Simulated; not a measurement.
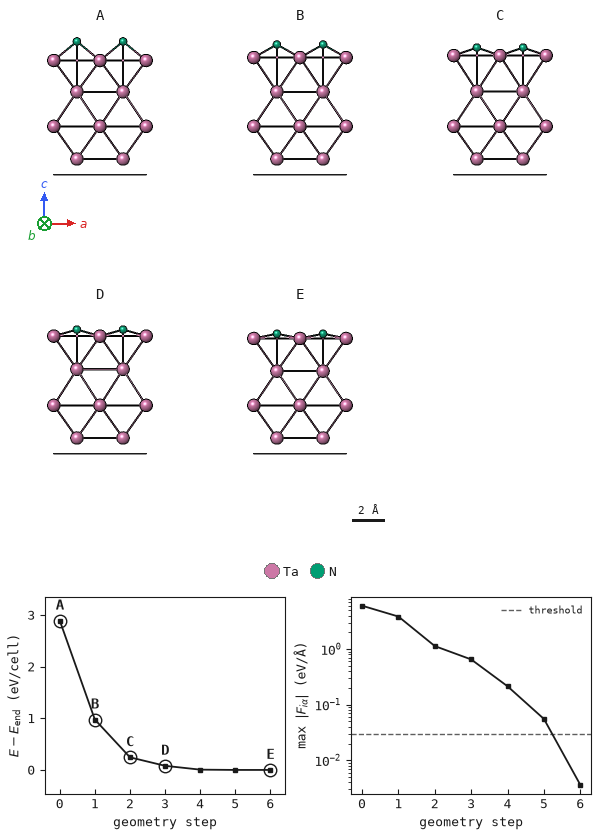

Frames of a constrained relaxation of a slab of composition Ta$_{4}$N (cut from the Fm-3m phase), marked on the history of the run. A ball-and-stick model of the 2 × 2 repeat of the cell, outlined in the plane, without the vacuum, seen along the b axis.

Case: N put over a Ta atom of a lower plane. The slab is the (1 0 0) face of Ta with N on it. 2 atoms are held fixed.

The calculation used DFT PBEsol, scalar-relativistic, plane waves, PAW. Settings: plane-wave cutoff 420 eV; k-point mesh 10 × 10 × 1; occupations gaussian; smearing width 0.1 eV; no spin polarisation; dipole correction; atoms relaxed in a fixed cell; force threshold 0.03 eV/Å; at most 70 steps.

What happens along the run?

After 6 geometry steps the energy has fallen by 2.891 eV per cell of the calculation. The largest force component left free by the constraints goes from 6 to 0.0036 eV/Å. The largest move is that of the N atom, 0.85 Å along the normal (−c). Largest moves by element: N 0.85 Å, Ta 0.07 Å. The lattice vectors keep their values. Among the contacts that change: N–Ta 3.223 → 2.398 Å, N–Ta 2.418 → 2.110 Å, Ta–Ta 2.894 → 2.956 Å, Ta–Ta 3.040 → 3.023 Å. Bond angles that change, for instance: Ta–N–Ta 119.4° → 163.3°, Ta–N–Ta 75.3° → 88.8°. From step 0 to 1: the N atom moves most (0.19 Å), energy −1.916 eV per cell of the calculation. From step 1 to 2: the N atom moves most (0.19 Å), energy −0.731 eV per cell of the calculation. From step 2 to 3: the N atom moves most (0.19 Å), energy −0.164 eV per cell of the calculation. From step 3 to 6: the N atom moves most (0.26 Å), energy −80.0 meV per cell of the calculation.

```json
{"step": "0", "E − E(0), meV/atom": "0.00", "largest force component, eV/Å": "6.0434"}
{"step": "1", "E − E(0), meV/atom": "-383.15", "largest force component, eV/Å": "3.8548"}
{"step": "2", "E − E(0), meV/atom": "-529.27", "largest force component, eV/Å": "1.1338"}
{"step": "3", "E − E(0), meV/atom": "-562.17", "largest force component, eV/Å": "0.6518"}
{"step": "4", "E − E(0), meV/atom": "-576.99", "largest force component, eV/Å": "0.2140"}
{"step": "5", "E − E(0), meV/atom": "-578.13", "largest force component, eV/Å": "0.0553"}
{"step": "6", "E − E(0), meV/atom": "-578.17", "largest force component, eV/Å": "0.0036"}
```

Limits of the set-up: the cell has an odd number of electrons but was run without spin polarisation; the periodic images lie only 3.0 Å apart, so the values are limited by the cell's size.

Cost: the PBEsol relaxation behind this (5 atoms in its input) needed 30 s of wall time on 2 threads of Intel Xeon 6975P-C (Granite Rapids), with a peak memory of 0.55 GiB. Command: `dft run input.yaml --threads 2 --pin off --max-ram 5120MiB --backend cpu --events-out ev --progress --plain --runs-dir out`. The host was shared with other jobs. The program was a development build.
